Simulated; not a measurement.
The compound is ZnGaAsSe (space group R3m, No. 160), taken as the input geometry of an electronic-structure calculation (not necessarily at equilibrium).

```cif
data_structure
_symmetry_space_group_name_H-M 'R3m:H'
_symmetry_Int_Tables_number 160
_cell_length_a 4.0576
_cell_length_b 4.0576
_cell_length_c 19.9219
_cell_angle_alpha 90.000
_cell_angle_beta 90.000
_cell_angle_gamma 120.000
_cell_volume 284.05
loop_
_atom_site_label
_atom_site_type_symbol
_atom_site_symmetry_multiplicity
_atom_site_Wyckoff_symbol
_atom_site_fract_x
_atom_site_fract_y
_atom_site_fract_z
_atom_site_occupancy
Zn1 Zn 3 a 0.66667 0.33333 0.33146 1
Ga1 Ga 3 a 0.33333 0.66667 0.16827 1
As1 As 3 a 0.66667 0.33333 0.20788 1
Se1 Se 3 a 0.33333 0.66667 0.04239 1
```

Bonds are taken as As–Ga below 2.8 Å, As–Zn below 2.8 Å, Ga–Se below 2.8 Å and Se–Zn below 2.8 Å; no other contact counts. The graph is simplified in the usual way: terminal and isolated atoms are pruned, two-connected atoms become edges.

What net does this leave?

The result is a uninodal 4-connected, three-periodic net: Zn, Ga, As and Se are 4-connected nodes. It is the dia net, known from diamond, zinc blende and cristobalite. It is a single net, without interpenetration.

| node | links | point symbol | coordination sequence |
| --- | --- | --- | --- |
| Zn, Ga, As and Se | 4 | 6⁶ | 4 12 24 42 64 92 |

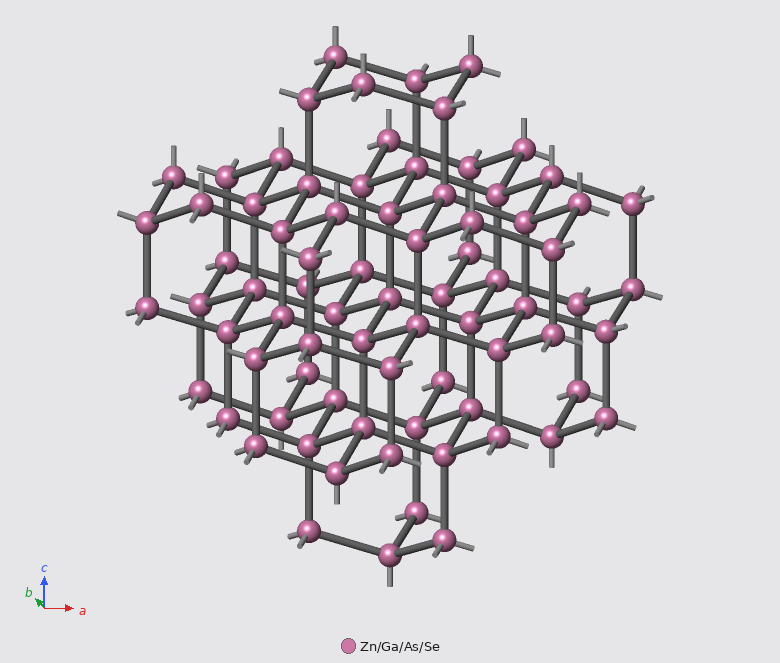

Nodes are coloured by topological kind. Edges to nodes outside the piece are drawn as stubs.

Run time: the PBEsol single point behind this (4 atoms in its input) was stopped at its time limit after 32 s of wall time on one thread (processor not recorded). The program was a development build.
